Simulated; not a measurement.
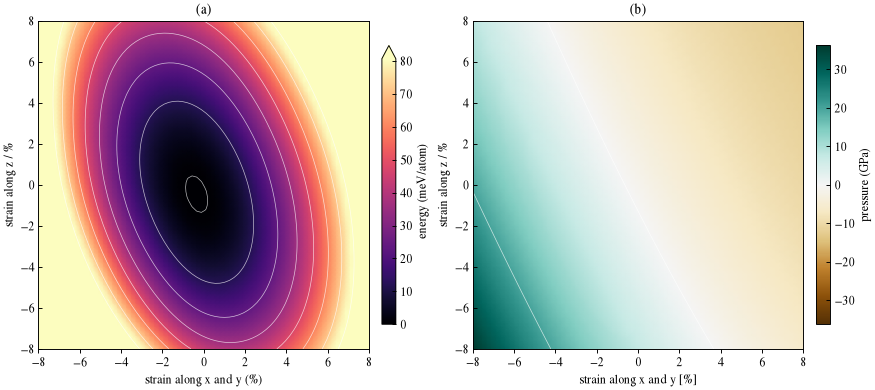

CaF2 (Fm-3m, No. 225; 3 atoms in the cell). The cell is strained homogeneously, by one strain along x and y and another along z, with fractional coordinates fixed (x, y and z along the cube axes). Coordinates scanned: (1) strain along x and y; (2) strain along z. The grid has 5 × 5 points. Energies: meV/atom, counted from the lowest grid point. The reference cell is the one listed in the database, not relaxed at this level. Theory: DFT r2SCAN, scalar-relativistic, plane waves, PAW. Settings: cutoff 500 eV, k-mesh 8×8×8, gaussian smearing 0.05 eV, no spin polarisation.

Panel (a) is the energy; panel (b) is the computed pressure, in GPa.

Drawn: a smooth colour map with a few white contour lines, one colour for all values above the top of the scale. Between grid points the surface is interpolated.

**How does the pressure vary over the map, and what is it at the lowest grid point?**

It runs from −12.6 GPa at strain along x and y = 8 %, strain along z = 8 % to 36.2 GPa at strain along x and y = −8 %, strain along z = −8 %. At the lowest grid point, strain along x and y = 0 %, strain along z = 0 %, it is −1.1 GPa.

```tsv
strain along z ↓, strain along x and y →	−8	−4	0	4	8
8	8.1	−0.7	−6.6	−10.3	−12.6
4	13.2	2.8	−4.1	−8.7	−11.6
0	19.5	7.2	−1.1	−6.6	−10.2
−4	27.0	12.6	2.7	−4.0	−8.4
−8	36.2	19.2	7.5	−0.6	−5.9
```
